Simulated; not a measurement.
A series of calculations on HfIr3

Part 1: Vibrations

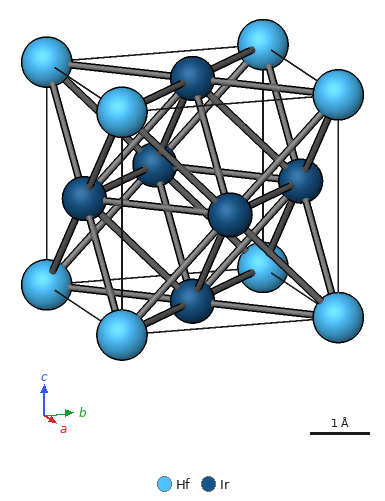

Phonons of solid HfIr$_{3}$, at the zone centre. Style: ball-and-stick. Shown: the cell of the calculation, slightly off an axis.

Method: DFT LDA, scalar-relativistic, plane waves, PAW. (plane-wave cutoff 420 eV; k-point mesh 12 × 12 × 12; occupations fermi dirac; smearing width 0.15 eV; no spin polarisation)

The frequencies depend somewhat on the k-mesh and the smearing.

### Give the spectrum at this point.

The calculation's cell holds 4 atoms, so there are 9 optical modes, in 3 levels. The optical modes span 2T₁u + T₂u. No level is unstable.

| level | symmetry | frequency (cm⁻¹) | activity |
| --- | --- | --- | --- |
| 1 | T₁u | 136 | infrared-active |
| 2 | T₂u | 144 | silent |
| 3 | T₁u | 182 | infrared-active |

The crystal is a metal, so free carriers screen the infrared response.

The modes drawn as arrows (one member of each degenerate set):

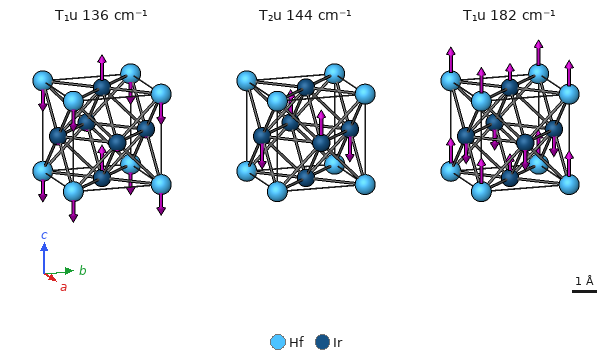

Part 2: Vibrations

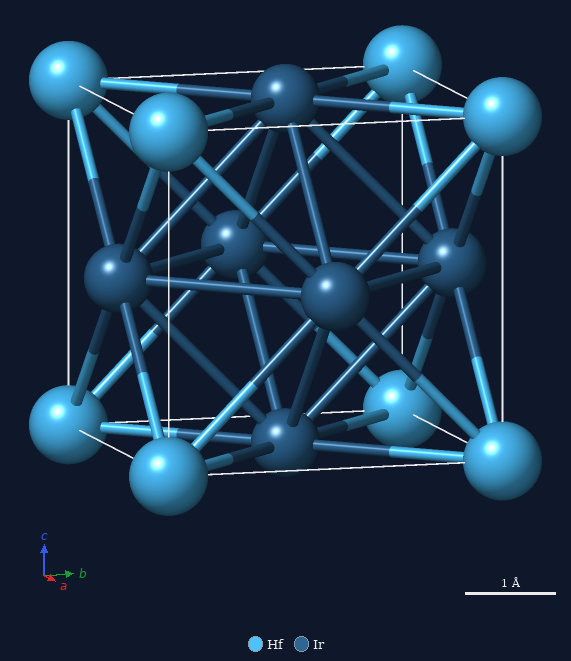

Phonons of a crystal of HfIr3 at 0.98 times its rest volume, space group Pm-3m (No. 221), at the zone centre. A ball-and-stick model of the cell of the calculation, seen slightly off an axis.

The calculation used DFT LDA, scalar-relativistic, plane waves, PAW.

Input
```yaml
crystal:
  lattice:
    - [3.8746924035, 0.0, 0.0]
    - [0.0, 3.8746924035, 0.0]
    - [0.0, 0.0, 3.8746924035]
  atoms:
    - { symbol: Hf, position: [0.0, 0.0, 0.0] }
    - { symbol: Ir, position: [0.0, 0.5, 0.5] }
    - { symbol: Ir, position: [0.5, 0.0, 0.5] }
    - { symbol: Ir, position: [0.5, 0.5, 0.0] }
basis:
  ecutwfc: 420
kpoints:
  mp_grid: { grid: [12, 12, 12] }
hamiltonian:
  xc: lda
scf:
  occupations: { method: fermi_dirac, width: 0.15 }
output:
  eigenvalues: true
phonons:
  method: dfpt
  eigenvectors: true
```

Launched with:
```bash
dft run input.yaml --threads 1 --pin off --max-ram 3072MiB --backend cpu --events-out ev --progress --plain --runs-dir out
```

The frequencies depend somewhat on the k-mesh and the smearing.

Give the spectrum at this point.

The calculation's cell holds 4 atoms, so there are 9 optical modes, in 3 levels. The optical modes span 2T₁u + T₂u. No level is unstable.

```json
{"level": "1", "symmetry": "T₁u", "frequency (cm⁻¹)": "143", "activity": "infrared-active"}
{"level": "2", "symmetry": "T₂u", "frequency (cm⁻¹)": "151", "activity": "silent"}
{"level": "3", "symmetry": "T₁u", "frequency (cm⁻¹)": "192", "activity": "infrared-active"}
```

The crystal is a metal, so free carriers screen the infrared response.

The modes drawn as arrows (one member of each degenerate set):

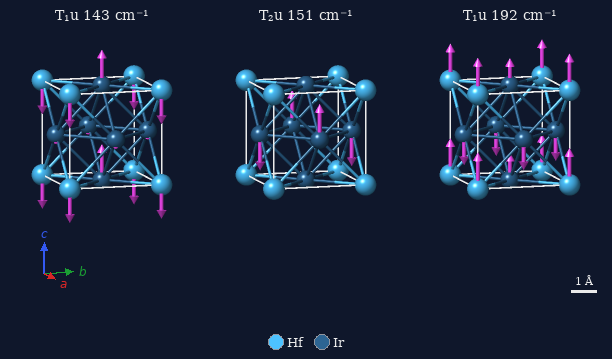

Part 3: Softest mode

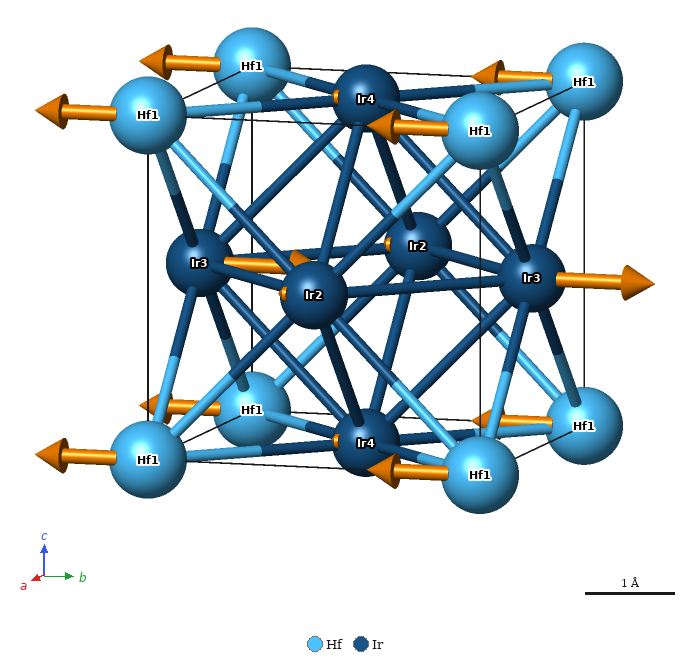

The lowest optical mode of crystalline HfIr3 at 1.02 times its rest volume, space group Pm-3m (No. 221), at the zone centre. The orange arrows are the displacements of the atoms (eigenvector over the root of the mass), of arbitrary overall length and sign. The picture is a ball-and-stick view of the cell of the calculation, seen slightly off an axis.

Method: DFT LDA, scalar-relativistic, plane waves, PAW.

Input file:
```yaml
crystal:
  lattice:
    - [3.9267079043, 0.0, 0.0]
    - [0.0, 3.9267079043, 0.0]
    - [0.0, 0.0, 3.9267079043]
  atoms:
    - { symbol: Hf, position: [0.0, 0.0, 0.0] }
    - { symbol: Ir, position: [0.0, 0.5, 0.5] }
    - { symbol: Ir, position: [0.5, 0.0, 0.5] }
    - { symbol: Ir, position: [0.5, 0.5, 0.0] }
basis:
  ecutwfc: 420
kpoints:
  mp_grid: { grid: [12, 12, 12] }
hamiltonian:
  xc: lda
scf:
  occupations: { method: fermi_dirac, width: 0.15 }
output:
  eigenvalues: true
phonons:
  method: dfpt
  eigenvectors: true
```

Command:
```bash
dft run input.yaml --threads 1 --pin off --max-ram 3072MiB --backend cpu --events-out ev --progress --plain --runs-dir out
```

The frequencies depend somewhat on the k-mesh and the smearing.

Is this crystal at a minimum with respect to the drawn distortion?

Answer. Yes: this softest mode has a real frequency, and so have all others here. That speaks for this wave vector alone: the rest of the zone wasn't checked in this run. This is the T₁u mode (triply degenerate; one member of the set is drawn) at 16.1 meV, the lowest optical level, infrared-active by symmetry. All motion is along b; the kinetic energy is shared as Ir 60 %, Hf 40 %. The crystal is a metal, so free carriers screen the infrared response.

Cost: 3 timed runs behind this (LDA phonon) needed 10 to 16 min of wall time each, on one thread of Arm Neoverse V1 or Arm Neoverse V2. The hosts were shared, so the times are rough. The program was a development build.
